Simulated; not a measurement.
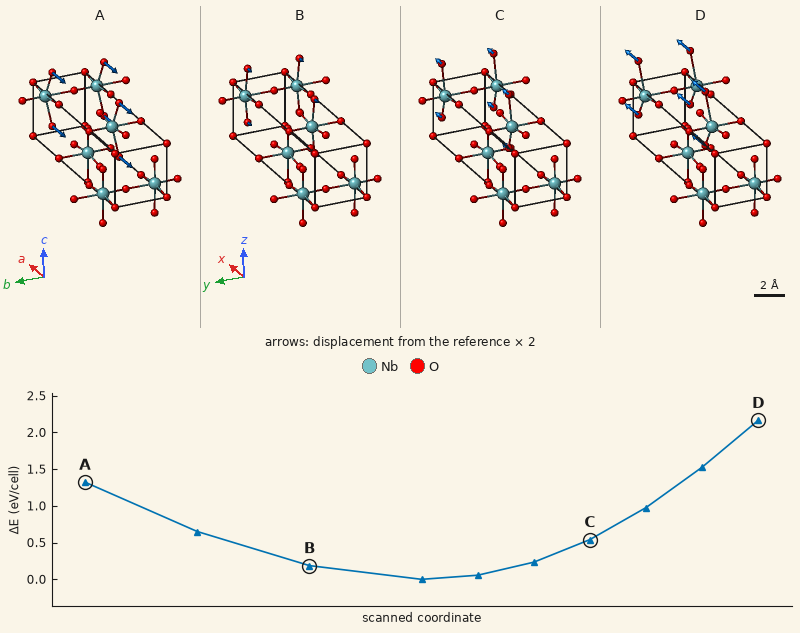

Frames of a one-coordinate scan of crystalline Nb2O5 (C2/m). A ball-and-stick model of the conventional cell (2 times the calculation's cell), seen from a free direction. Blue arrows: displacements from the reference. Lengths and directions refer to the drawn axes.

Computed with DFT PBEsol, scalar-relativistic, plane waves, PAW. (plane-wave cutoff 420 eV; k-point mesh 8 × 8 × 8; occupations gaussian; smearing width 0.05 eV; no spin polarisation). Energies (free energies at the smearing named) are counted from the relaxed crystal.

**Which coordinate changes from frame to frame?**

An O atom (one in each cell of 7 atoms) is moved along Cartesian [1 1 1], all else fixed. In the frames the displacement is −0.60 Å (A), −0.20 Å (B), 0.30 Å (C), 0.60 Å (D). The lowest computed point lies at the displacement 0.00 Å (0.00 eV/cell). The end points stand at 1.32 eV/cell (−0.60 Å) and 2.16 eV/cell (0.60 Å). A fit over the points gives a curvature at zero of about 11 eV/Å². The well is lopsided: at ±0.60 Å the energy is 1.6 times higher on the positive side. At the highest point the shortest interatomic distance is 1.52 Å, against 1.78 Å in the reference. The distortion takes the space group from C2/m to P1.

Timing: 10 of the runs behind this (PBEsol single point; inputs of 7 atoms) needed 21 to 29 s of wall time each (median 24 s), on 2 threads of Intel Xeon 6975P-C (Granite Rapids) or Intel Xeon at 2.7 GHz. Launch command: `dft run input.yaml --threads 2 --pin off --max-ram 5120MiB --backend cpu --events-out ev --progress --plain --runs-dir out`. The hosts were shared, and the program was a development build.
